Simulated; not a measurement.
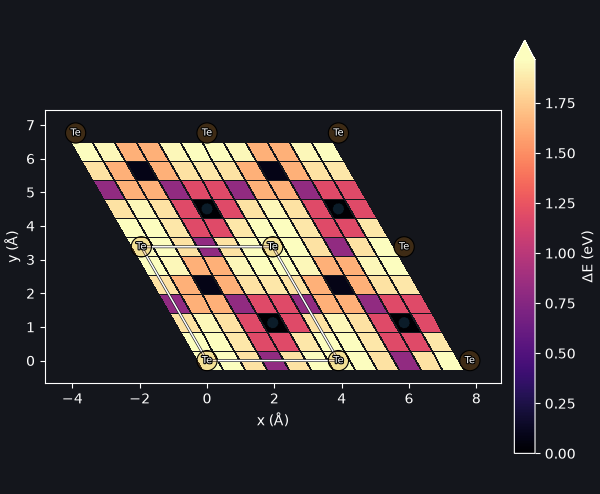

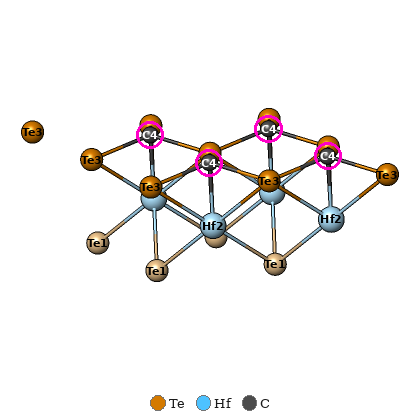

Energy landscape of C on a two-dimensional sheet of HfTe₂ (1T type) (3 atoms of substrate and one adsorbate in a 1 × 1 cell). C is moved over the surface cell; relaxed at each place: the height of the adsorbate's atoms; substrate rigid; the origin of the map has the adsorbate above Te3. Places are given modulo a cell vector. The map is drawn in real space over the plane of the surface. The grid has 6 × 6 points; 10 points were computed and 26 follow by symmetry. All energies are given in eV relative to the lowest grid point. Energies and slopes of some neighbouring points disagree (a jump in structure or state, or too coarse a mesh). At some places the adsorbate sinks to or below the level of the top layer. The magnetic moment jumps between some neighbouring points. With one adsorbate in each 1 × 1 cell, its nearest image is 3.9 Å away, so neighbouring adsorbates interact. These are results of an electronic-structure code, DFT PBE+D3(BJ), scalar-relativistic, plane waves, PAW, not measurements. Settings: cutoff 420 eV, k-mesh 9×9×1, gaussian smearing 0.1 eV, spin-polarised.

Drawn: one coloured cell a grid point, labelled circles for the atoms of the top layer and small ones for the second layer, the outline of one cell of the 2 × 2 shown, one colour for all values above the top of the scale. The second picture is the structure at the lowest point; rings mark the moved atoms.

Describe this landscape.

Answer. The lowest grid point is at a threefold hollow over a second-layer Hf atom, (4/6, 2/6) of the cell vectors. The highest grid point, the top site over a surface Te atom, (0/6, 0/6) of the cell vectors, lies 1.96 eV above the lowest. At the lowest point the adsorbate has 1 Hf at 2.18 Å as nearest neighbours, at the highest 1 Te at 2.13 Å. Its relaxed height above the top atom is 0.39 Å at the lowest and 2.13 Å at the highest point.

Each point was launched as `dft run input.yaml --threads 1 --pin off --max-ram 3072MiB --backend cpu --events-out ev --progress --plain --runs-dir out`. Time for the 10 points that were run: 51 min on 1 thread of Arm Neoverse V1, on a shared host.

PAW datasets: the set soft_1.
